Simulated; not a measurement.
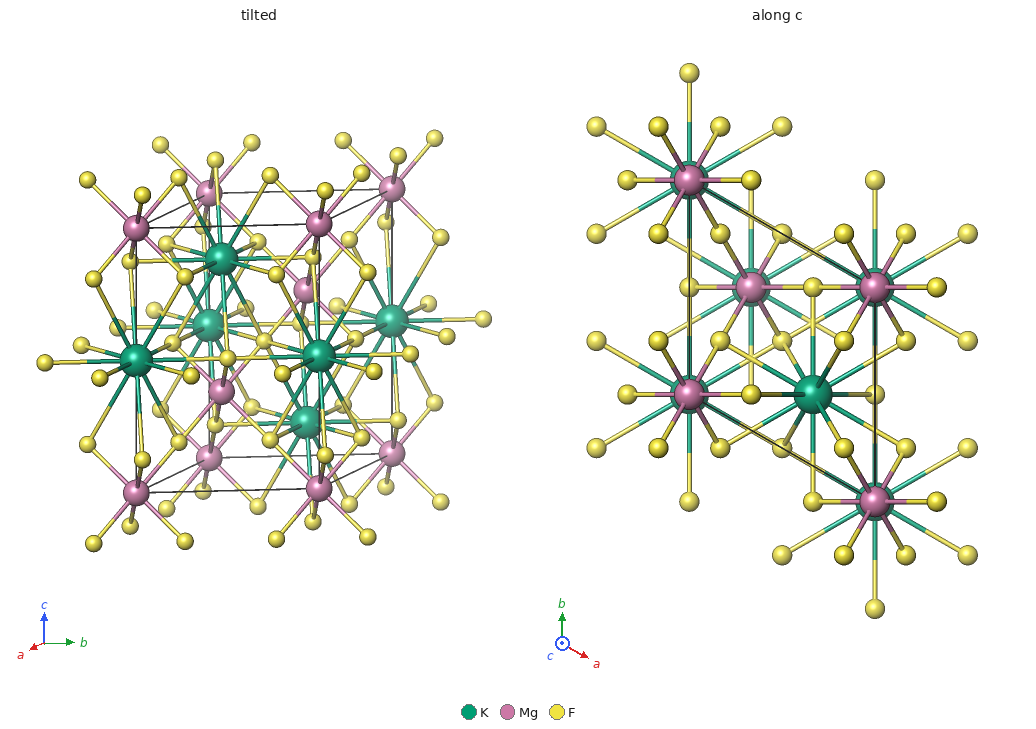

View slightly off an axis and along the c axis, drawn as a ball-and-stick model. The lines enclose the conventional unit cell; boundary atoms appear with their images. A few atoms beyond the faces are included. Cell: a = 5.305 Å, b = 5.305 Å, c = 7.796 Å, α = 90.00°, β = 90.00°, γ = 120.00°.

Summary of the structure:

The solid is KMgF$_{3}$. The space group is R-3m (No. 166); the lattice is rhombohedral (trigonal R). One cell contains 3 K, 3 Mg, 9 F, 15 atoms in all. K bonds to twelve F at about 2.7 to 3.0 Å. The neighbours of Mg are six F in a distorted octahedral arrangement at about 2.0 Å. F is linked to four K and two Mg in a distorted octahedral arrangement (about 2.7 to 3.0 Å to K, 2.0 Å to Mg). The bonds build a three-dimensional framework.

The structure comes from a structure as deposited in the Crystallography Open Database. The cell was then strained or its atoms displaced on purpose. It was run through an electronic-structure code as a DFT input.

Cost: the LDA single point behind this (5 atoms in its input) needed 2.5 s of wall time on one thread (processor not recorded). The command was `dft run input.yaml --threads 1 --pin off --max-ram 1228MiB --backend cpu --events-out ev --progress --plain --runs-dir out`. The program was a development build.
